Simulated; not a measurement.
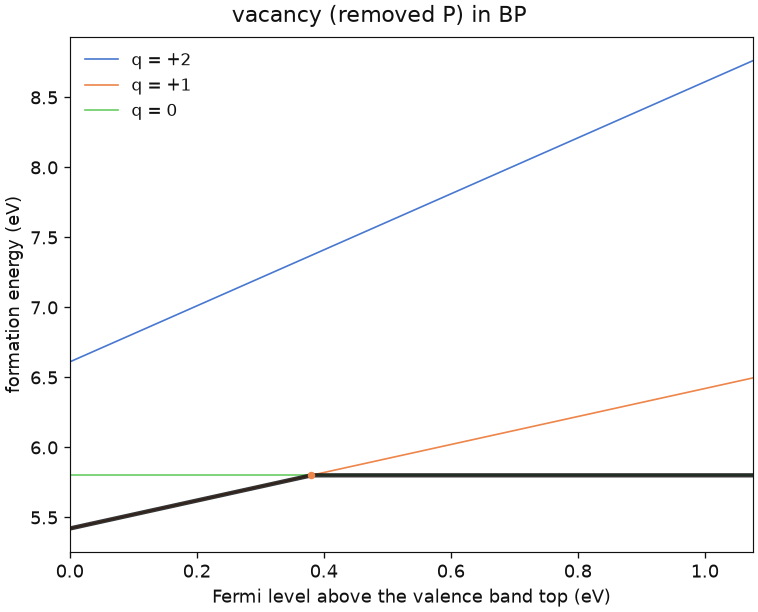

Calculation: charge states of a point defect in a periodic supercell, each relaxed, energies over the elements' standard states with the Fermi level at the host's valence band top, point-charge and potential alignment terms added, no band filling term, levels over that top; plane waves with PAW datasets; energies extrapolated to zero smearing. Level: PBE, allowed.

```json
{"setting": "host atoms in supercell", "value": "48"}
{"setting": "wave cutoff", "value": "420 eV"}
{"setting": "k mesh", "value": "3×3×3"}
{"setting": "occupations", "value": "Gaussian"}
{"setting": "smearing width", "value": "0.01 eV"}
{"setting": "k shift", "value": "(0, 0, 0) (mesh steps)"}
{"setting": "start displacement", "value": "0 Å"}
{"setting": "defect kind", "value": "vacancy"}
{"setting": "removed element", "value": "P"}
{"setting": "defect place", "value": "(0.6667, 0.3333, 0.8746) (fraction of the host cell vector)"}
{"setting": "host gap", "value": "1.076 eV"}
{"setting": "static dielectric xx yy zz", "value": "(9.03, 9.03, 9.56)"}
```

Cell as given: a = 3.200 Å, b = 3.200 Å, c = 5.306 Å, α = 90.00°, β = 90.00°, γ = 120.00°; 4 atoms.

Caption: Formation energy of each charge state against the Fermi level for vacancy (removed P) in BP. The thick line follows the lowest charge state; the axis spans the host's computed gap.

The stable charge changes at 0.38 eV (+1/0) above the valence band top. Of the charges run, the lowest is +1 at the valence band top, 0 at mid-gap and 0 at the conduction band bottom, 1.08 eV higher. With the Fermi level at mid-gap the formation energy is 5.8 eV against the elements' standard states.

Note: a crossing between the sampled k points may be missed; the gap is small or closes, and spin-orbit coupling could change it; charged cell in a neutralising background; coarse k mesh; fractional moment from partly filled bands; narrow smearing for a metal; odd k mesh can miss points on the zone edge; potential alignment in doubt; small supercell; symmetry that the supercell leaves at the site kept.

Wall times: PBE single point (48 atoms), 36 s; PBE relaxation (3 runs, 47 atoms), 2.6 to 9.3 min each. They ran on 4 threads of Arm Neoverse N1. Launch command: `dft run input.yaml --threads 4 --pin off --max-ram 8192MiB --backend cpu --events-out ev --progress --plain --runs-dir out`. Each time covers all that its run computed. The machines were shared, so the times are rough. The program was a development build.
